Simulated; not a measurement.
# BN: one change and its effect

System: BN (P-6m2, 4 atoms in the cell).
Method of run 1: DFT PBEsol, scalar-relativistic, plane waves, PAW, no spin polarisation.

The structure derives from an entry of the Crystallography Open Database. Text and figures count atoms from 1; the logs count them from 0 in places.

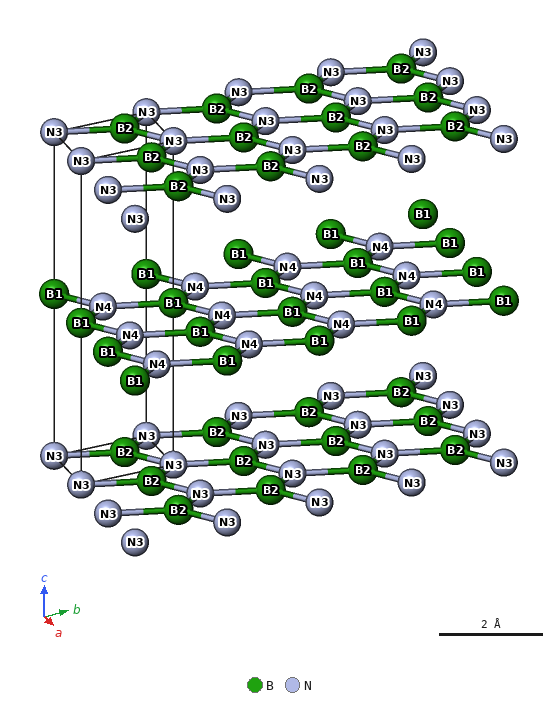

Fig. 1: The structure as given in the input (ball-and-stick view of the cell of the calculation, repeated 3 × 4 × 1, seen slightly off an axis; atoms are numbered from 1 in the order of the input). Near neighbours in the crystal (not all of them lie inside the picture): B has 3 N at 1.41 Å; N has 3 B at 1.41 Å.

The input, run 1:
```yaml
crystal:
  lattice:
    - [2.4346984193, 0.0, 0.0]
    - [-1.2173492096, 2.1085106816, 0.0]
    - [0.0, 0.0, 6.4893]
  atoms:
    - { symbol: B, position: [0.0, 0.0, 0.5] }
    - { symbol: B, position: [0.3333333333, 0.6666666667, 0.0] }
    - { symbol: "N", position: [0.0, 0.0, 0.0] }
    - { symbol: "N", position: [0.6666666667, 0.3333333333, 0.5] }
basis:
  ecutwfc: 420
kpoints:
  mp_grid: { grid: [12, 12, 4] }
hamiltonian:
  xc: pbesol
scf:
  occupations: { method: gaussian, width: 0.05 }
output:
  forces: true
  stress: true
  eigenvalues: true
```

Launched with:
```bash
dft run input.yaml --threads 1 --pin off --max-ram 1228MiB --backend cpu --events-out ev --progress --plain --runs-dir out
```

Hardware: 1 thread of an Arm (aarch64) CPU, shared host.

Output, shortened to warnings, some set-up lines, iterations and results (run 1):
```
Basis set: ecut = 420 eV, 627 PW (Γ), exchange–correlation on 36×36×90 points (8 copies of the dense FFT grid, shifted against one another)
Symmetry: 12 space group operations
k-points: 57 of 576 (time reversal used)
Initial density: superposition of atomic densities (neutral atoms: chi_scale 0, normalization atom), corrected by the library's trained network
[...]
SCF iter   1: F=—  HF=-1067.354682 eV  |F-HF|=—  |Δ(HF+E_count)|=         —  Δρ=8.84e-3  dr2=2.48e-2  ethr=1.77e-3  ⟨swp⟩=6.4  Hψ=4208  notcnv=0
SCF iter   2: F=—  HF=-1067.348055 eV  |F-HF|=—  |Δ(HF+E_count)|=   6.63e-3  Δρ=2.96e-3  dr2=1.89e-3  ethr=1.55e-4  ⟨swp⟩=2.5  Hψ=1743  notcnv=0
SCF iter   3: F=—  HF=-1067.347664 eV  |F-HF|=—  |Δ(HF+E_count)|=   3.91e-4  Δρ=7.87e-4  dr2=1.34e-4  ethr=1.18e-5  ⟨swp⟩=2.3  Hψ=1133  notcnv=0
SCF iter   4: F=—  HF=-1067.347756 eV  |F-HF|=—  |Δ(HF+E_count)|=   9.18e-5  Δρ=1.66e-4  dr2=3.33e-6  ethr=8.39e-7  ⟨swp⟩=2.5  Hψ=1115  notcnv=0
SCF iter   5: F=—  HF=-1067.347766 eV  |F-HF|=—  |Δ(HF+E_count)|=   1.04e-5  Δρ=5.69e-5  dr2=7.99e-7  ethr=2.08e-8  ⟨swp⟩=2.0  Hψ=1122  notcnv=0
SCF iter   6: F=-1067.347766 eV  HF=-1067.347766 eV  |F-HF|=5.12e-9  |Δ(HF+E_count)|=   1.06e-7  Δρ=9.18e-6  dr2=1.79e-8  ethr=6.25e-10  ⟨swp⟩=3.4  Hψ=3093  notcnv=0
SCF 1 converged in 6 iterations: F = -1067.347766 eV  dr2 = 1.79e-8
SCF converged after 6 iterations
Free energy (F): -1067.347766 eV
Harris-Foulkes:  -1067.347766 eV  (|F-HF|=5.12e-9)
Internal energy: -1067.347766 eV  (E = F + TS)
E sigma→0 (E₀):  -1067.347766 eV
Fermi energy:    7.675216 eV
--- Per-component energies (eV) ---
  E_band       = -30.415536
  E_kinetic    = 374.423501
  E_local      = -685.191062  (includes V_loc(G=0)·N_el)
  E_nonlocal   = 118.088183
  E_hartree    = 219.794651
  E_xc         = -184.626704
  E_vxc        = -230.161090  (∫ρ·V_xc dr)
  E_paw        = -398.943865  (= ΣΔE_a)
  E_vpaw       = -47.162061  (= ΣTr[D̂ρ^β])
  E_aug_tail   = 0.000196  (compensation charges beyond the density's cutoff)
  E_ewald      = -510.978286
  E_core_change = 0.085620  (= ΣΔE_core)
  E_smearing   = -0.000000  (= −TS)
  E_closure    = 0.000000  (closes the sum)
  Σ components = -1067.347766   (vs F -1067.347766, Δ=0.00e0)
--- Forces (eV/Å), atoms counted from 1 ---
  atom   1  B     -0.00000000     0.00000000     0.00000000
  atom   2  B     -0.00000000     0.00000000     0.00000000
  atom   3  N      0.00000000     0.00000000     0.00000000
  atom   4  N      0.00000000     0.00000000     0.00000000
  max |Σ_I F_I| component: 7.03e-16 eV/Å
--- Stress (GPa, compression-positive) ---
       35.236325       0.000000       0.000000
        0.000000      35.236325       0.000000
        0.000000       0.000000       1.473760
  P = ⅓ Tr σ = 23.9821 GPa (239.821 kbar)
```

Run 2 used a changed input.

The two runs side by side:

```csv
quantity,run 1,run 2
outcome,converged,converged
free energy per atom (eV),−266.8369,−266.8393
gap on the mesh (eV),4.40,4.47
pressure (GPa),23.98,22.19
volume per atom (Å³),8.33,8.84
largest force (eV/Å),0.000,0.000
SCF iterations,6,6
irreducible k-points,57,57
plane waves at Γ,627,689
wall time (shared host),2.6 s,2.7 s
```

What was changed in the input?

The change (lines with − go, lines with + come):
```diff
-    - [0.0, 0.0, 6.4893]
+    - [0.0, 0.0, 6.8907]
```

With the same functional and potentials, run 2 lies 2.3 meV per atom lower. The gap on the mesh goes from 4.40 to 4.47 eV. The pressure goes from 23.98 to 22.19 GPa. The volume per atom goes from 8.33 to 8.84 Å³. The number of SCF iterations is the same. The plane waves at Γ go from 627 to 689.

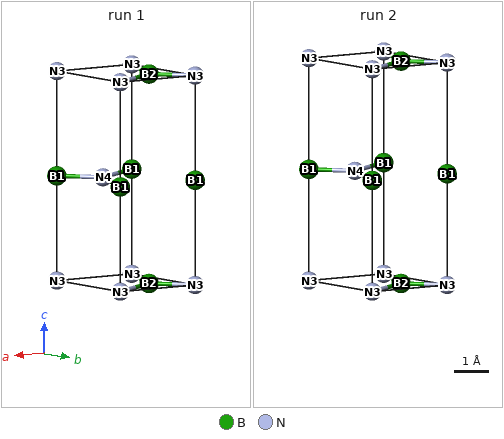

Fig. 2: The two input geometries at one scale (ball-and-stick view of the cell of the calculation, seen at an oblique angle). The atoms keep their places relative to the cell (all moves are under 0.005 Å). The volume changes by +6.2 %, with a = b stay at 2.435 Å, c 6.489 → 6.891 Å (+6.2 %).

Output, shortened to warnings, some set-up lines, iterations and results (run 2):
```
Basis set: ecut = 420 eV, 689 PW (Γ), exchange–correlation on 36×36×96 points (8 copies of the dense FFT grid, shifted against one another)
Symmetry: 12 space group operations
k-points: 57 of 576 (time reversal used)
Initial density: superposition of atomic densities (neutral atoms: chi_scale 0, normalization atom), corrected by the library's trained network
[...]
SCF iter   1: F=—  HF=-1067.363731 eV  |F-HF|=—  |Δ(HF+E_count)|=         —  Δρ=8.49e-3  dr2=2.40e-2  ethr=1.77e-3  ⟨swp⟩=6.4  Hψ=4232  notcnv=0
SCF iter   2: F=—  HF=-1067.357351 eV  |F-HF|=—  |Δ(HF+E_count)|=   6.38e-3  Δρ=2.85e-3  dr2=1.85e-3  ethr=1.50e-4  ⟨swp⟩=2.5  Hψ=1737  notcnv=0
SCF iter   3: F=—  HF=-1067.356961 eV  |F-HF|=—  |Δ(HF+E_count)|=   3.91e-4  Δρ=7.47e-4  dr2=1.12e-4  ethr=1.15e-5  ⟨swp⟩=2.2  Hψ=1122  notcnv=0
SCF iter   4: F=—  HF=-1067.357056 eV  |F-HF|=—  |Δ(HF+E_count)|=   9.54e-5  Δρ=1.54e-4  dr2=2.32e-6  ethr=7.00e-7  ⟨swp⟩=2.6  Hψ=1119  notcnv=0
SCF iter   5: F=—  HF=-1067.357097 eV  |F-HF|=—  |Δ(HF+E_count)|=   4.13e-5  Δρ=2.96e-5  dr2=2.07e-7  ethr=1.45e-8  ⟨swp⟩=2.0  Hψ=1129  notcnv=0
SCF iter   6: F=-1067.357097 eV  HF=-1067.357097 eV  |F-HF|=7.39e-10  |Δ(HF+E_count)|=   7.15e-9  Δρ=8.69e-6  dr2=1.72e-8  ethr=6.25e-10  ⟨swp⟩=5.7  Hψ=3233  notcnv=0
SCF 1 converged in 6 iterations: F = -1067.357097 eV  dr2 = 1.72e-8
SCF converged after 6 iterations
Free energy (F): -1067.357097 eV
Harris-Foulkes:  -1067.357097 eV  (|F-HF|=7.39e-10)
Internal energy: -1067.357097 eV  (E = F + TS)
E sigma→0 (E₀):  -1067.357097 eV
Fermi energy:    7.043312 eV
--- Per-component energies (eV) ---
  E_band       = -40.811242
  E_kinetic    = 374.246147
  E_local      = -750.186442  (includes V_loc(G=0)·N_el)
  E_nonlocal   = 118.070494
  E_hartree    = 247.104135
  E_xc         = -184.508630
  E_vxc        = -229.990131  (∫ρ·V_xc dr)
  E_paw        = -398.939423  (= ΣΔE_a)
  E_vpaw       = -47.156598  (= ΣTr[D̂ρ^β])
  E_aug_tail   = 0.000195  (compensation charges beyond the density's cutoff)
  E_ewald      = -473.229192
  E_core_change = 0.085620  (= ΣΔE_core)
  E_smearing   = -0.000000  (= −TS)
  E_closure    = -0.000000  (closes the sum)
  Σ components = -1067.357097   (vs F -1067.357097, Δ=0.00e0)
--- Forces (eV/Å), atoms counted from 1 ---
  atom   1  B     -0.00000000     0.00000000     0.00000000
  atom   2  B     -0.00000000     0.00000000     0.00000000
  atom   3  N      0.00000000    -0.00000000     0.00000000
  atom   4  N      0.00000000     0.00000000     0.00000000
  max |Σ_I F_I| component: 1.13e-15 eV/Å
--- Stress (GPa, compression-positive) ---
       33.182303      -0.000000       0.000000
       -0.000000      33.182303       0.000000
        0.000000       0.000000       0.195415
  P = ⅓ Tr σ = 22.1867 GPa (221.867 kbar)
```
